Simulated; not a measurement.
The coordinates of a crystal:

```
CELL_PARAMETERS angstrom
2.51534 0.00000 0.00000
0.00000 6.04508 0.00000
0.00000 0.00000 4.33983
ATOMIC_POSITIONS crystal
B 0.50000 0.50000 0.00893
N 0.00000 0.50000 0.17516
B 0.50000 0.00000 0.50893
N 0.00000 0.00000 0.67516
B 0.00000 0.50000 0.50893
N 0.50000 0.50000 0.67516
B 0.00000 0.00000 0.00893
N 0.50000 0.00000 0.17516
```

> Say what kind of structure these coordinates give.

The material is BN. It belongs to space group Fmm2 (No. 42) and has a face-centred orthorhombic lattice. With Z = 4, the cell contains 4 B, 4 N. B is coordinated by three N in a trigonal planar arrangement at 1.45 Å. N is coordinated by three B in a trigonal planar arrangement at 1.45 Å. The contacts within bonding distance build BN layers parallel to (010).

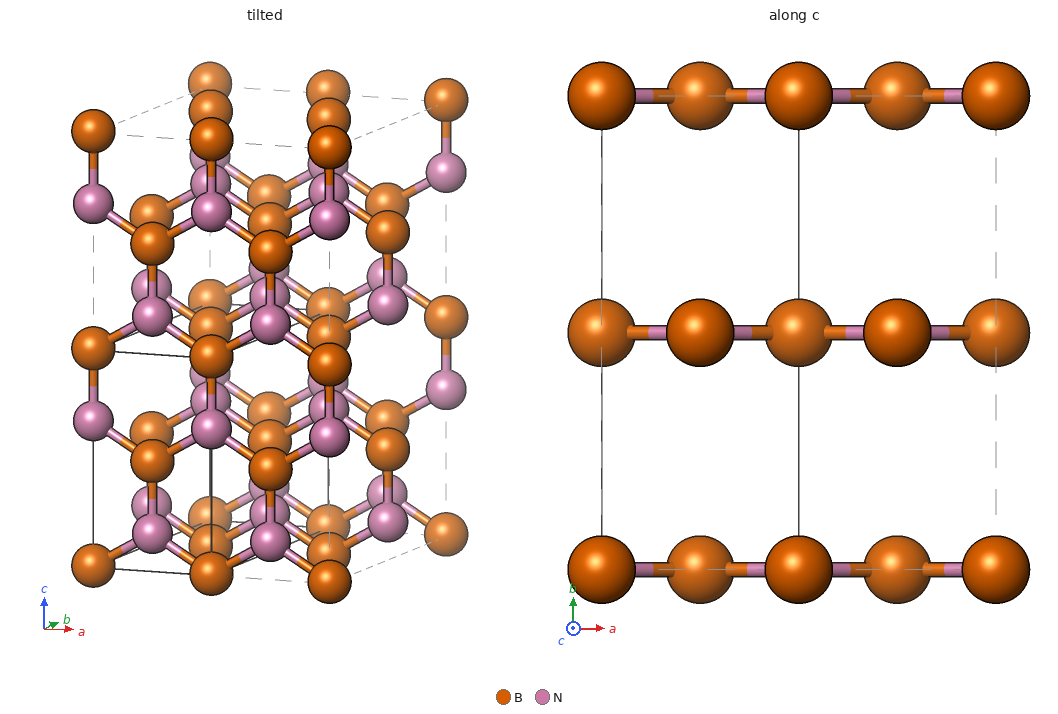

Figure: ball-and-stick view slightly off an axis and along the c axis. The structure is repeated 2×1×2 times; solid lines mark one conventional unit cell. Colours: boron orange, nitrogen pink.

Origin of the cell: a structure listed in the Materials Project. The atoms were relaxed in a fixed cell with the program, DFT PBE+D3(BJ), scalar-relativistic, plane waves, PAW.

The PBE+D3(BJ) relaxation behind this (2 atoms in its input) took 63 s (wall time) on one thread of Arm Neoverse V1. Launch command: `dft run input.yaml --threads 1 --pin off --max-ram 2560MiB --backend cpu --events-out ev --progress --plain --runs-dir out`. The host was shared with other jobs. The program was a development build.
